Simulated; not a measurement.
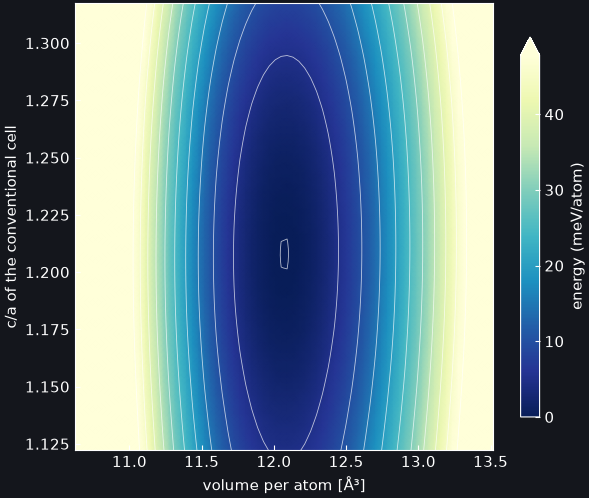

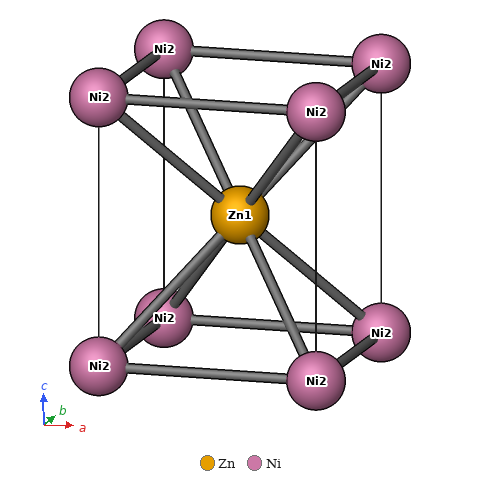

Energy landscape of ZnNi (P4/mmm, No. 123; 2 atoms in the cell). 
- The energy is mapped over volume and the cell's shape.
- Coordinates scanned: (1) volume per atom; (2) c/a of the conventional cell.
- Nothing is relaxed (symmetry fixes all fractional coordinates).
- The scan uses a 7 × 7 grid.
- Points are written as (first, second).
- All energies are given in meV/atom relative to the lowest grid point.
- The runs have no spin polarisation; a magnetic state may lie lower.
- Level of theory: DFT PBE, scalar-relativistic, plane waves, PAW. Settings: cutoff 520 eV, k-mesh 18×18×16 in the order of the run's cell vectors, gaussian smearing 0.15 eV, no spin polarisation.

Drawn: a smooth colour map with a few white contour lines, one colour for all values above the top of the scale. Between grid points the surface is interpolated. The second picture is the structure at the lowest point

Question: Summarise what can be read from the map.

Answer: The lowest grid point is at (12.07 Å³, 1.216). No other kind of well shows on this grid. The highest grid point, (10.62 Å³, 1.317), lies 113 meV/atom above the lowest.

Grid values (meV/atom):

```csv
"c/a of the conventional cell ↓, volume per atom →",10.62,11.11,11.59,12.07,12.55,13.04,13.52
1.317,113,51,18,8,16,37,70
1.282,108,46,14,4,11,33,67
1.249,105,43,11,1,9,31,64
1.216,103,42,10,0,8,30,64
1.184,103,42,10,0,9,31,64
1.153,105,44,12,2,10,33,66
1.122,108,47,14,5,13,35,68
```

Time for the 49 points that were run: 13 min on 2 threads of Intel(R) Xeon(R) Platinum 8488C (Sapphire Rapids), with other jobs on the host.
